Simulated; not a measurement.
# Ho2SeO2: what the fields show

```yaml
crystal:
  lattice:
    - [3.80700, 0.00000, 0.00000]
    - [-1.90350, 3.29696, 0.00000]
    - [0.00000, 0.00000, 6.76600]
  atoms:
    - { symbol: Ho, position: [0.66667, 0.33333, 0.71000] }
    - { symbol: Ho, position: [0.33333, 0.66667, 0.29000] }
    - { symbol: Se, position: [0.00000, 0.00000, 0.00000] }
    - { symbol: O, position: [0.66667, 0.33333, 0.38000] }
    - { symbol: O, position: [0.33333, 0.66667, 0.62000] }
```

Space group P-3m1; the SCF solution may not be the lowest one; no Hubbard U on the f states and no spin–orbit coupling; the program warned that a lower state may break the symmetry and an open shell was started evenly filled; spin-polarised.

Computed with an electronic-structure code, Kohn-Sham DFT of a periodic cell, PBEsol, built-in PAW.

The density is the valence pseudo-density of a PAW calculation; it isn't the true density close to the nuclei.

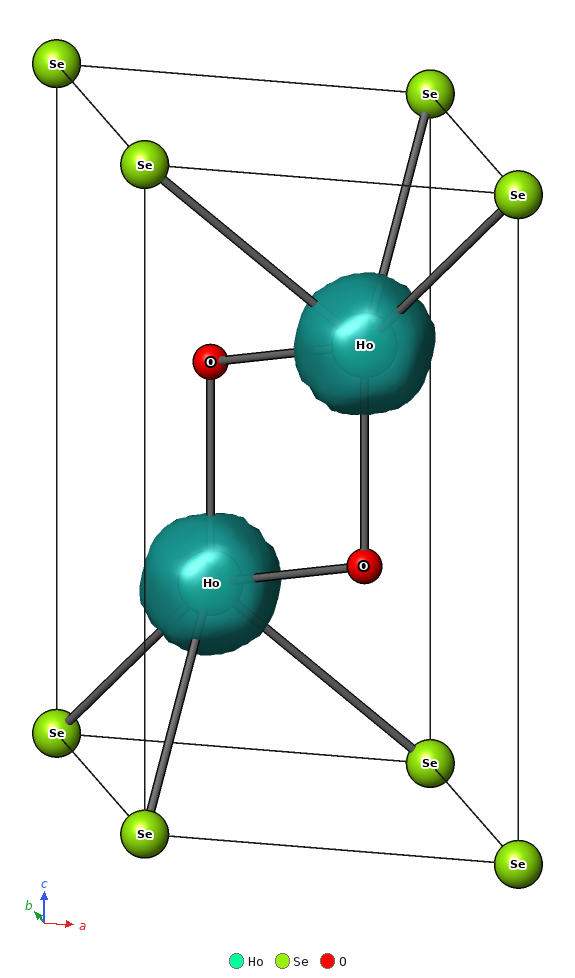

Figure 1. Isosurface of the spin density (up minus down) at +0.6 e/Å³ (teal), seen slightly off an axis. Sticks mark near contacts.

### Which atoms carry the moments, and with what signs?

The spin density sits on Ho: +3.8 μB (×2) in one cell of 5 atoms, with smaller moments on other sites: Se (up to +0.09 μB) and O (up to +0.05 μB): parallel moments (a ferromagnetic arrangement) in this solution. The cell of the calculation (5 atoms) carries 8.0 μB of net spin moment.

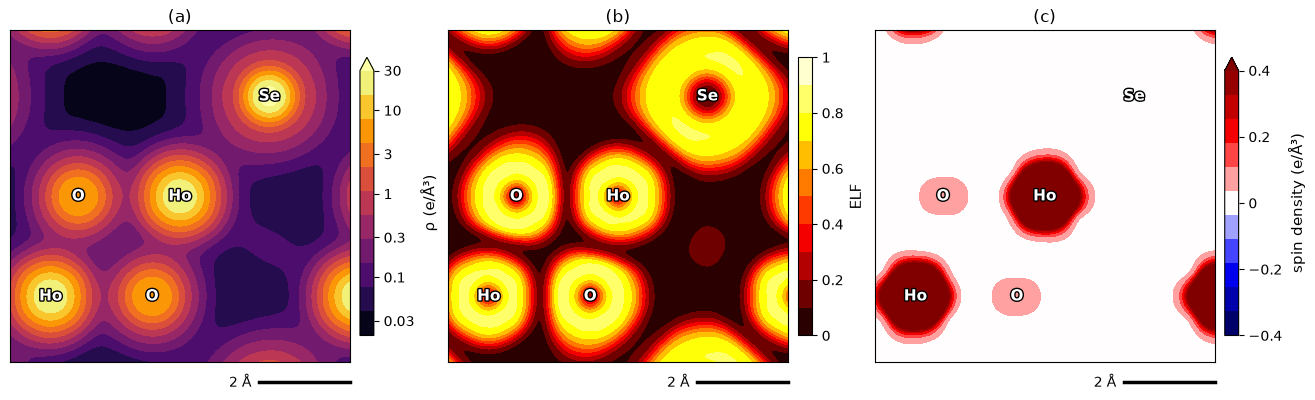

Figure 2. (a) valence pseudo-density; (b) electron localisation function; (c) magnetisation density (up minus down) on the (110) plane of the conventional cell.

### What does the map show?

The section cuts through Ho, Se and O sites. Ho–O (2.23 Å): the density is about 0.53 e/Å³ at the midpoint; the ELF peaks at about 0.85 in the valence shell of O, 0.6 Å from its nucleus, and drops to about 0.15 between the two atoms; no shared electron pair shows on this line. Ho–Se (2.95 Å): ρ is about 0.23 e/Å³ halfway; the ELF is about 0.25 at the midpoint and 0.10 at its lowest between the atoms: no shared electron pair shows on this line. Ho–O (2.28 Å): ρ is about 0.47 e/Å³ halfway; the ELF peaks at about 0.85 in the valence shell of O, 0.6 Å from its nucleus, and drops to about 0.15 between the two atoms (no shared electron pair shows on this line). Between the atoms the lowest density in this plane is 0.02 e/Å³. The features right at Ho lie inside the PAW spheres, where the map follows smoothed inner orbitals and isn't to be read closely.

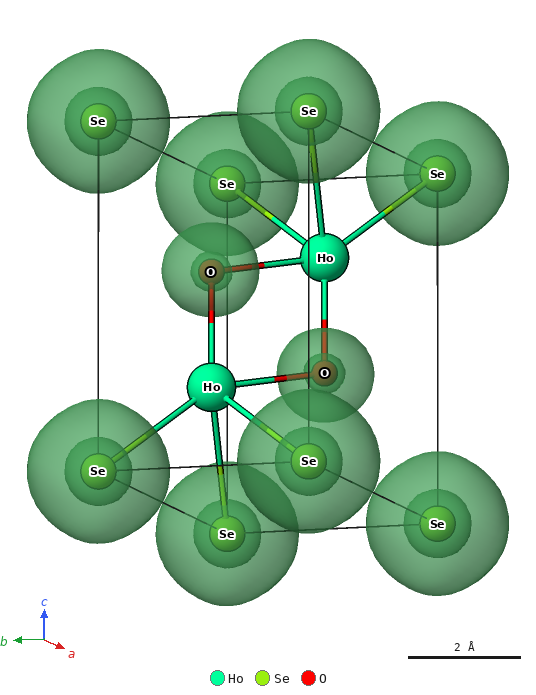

Figure 3. Isosurface of the electron localisation function at 0.7 (green), seen at an oblique angle. Only the valence region is drawn (cores and ρ < 0.01 e/Å³ removed). Sticks mark near contacts.

### Where are the electrons localised?

The ELF exceeds this value in two regions wrapped around O (the valence shell of each) and one region wrapped around Se (its valence shell), counted in one cell of 5 atoms. Any copies at cell faces, edges or corners count once.

Timing: a run of the PBEsol single point behind this (5 atoms in its input) took 1.8 min on one thread of Intel Xeon at 2.3 GHz, with a peak memory of 0.57 GiB. Command: `dft run input.yaml --threads 1 --pin off --max-ram 3584MiB --backend cpu --events-out ev --progress --plain --runs-dir out`. The host was shared, so the time is rough. The program was a development build.
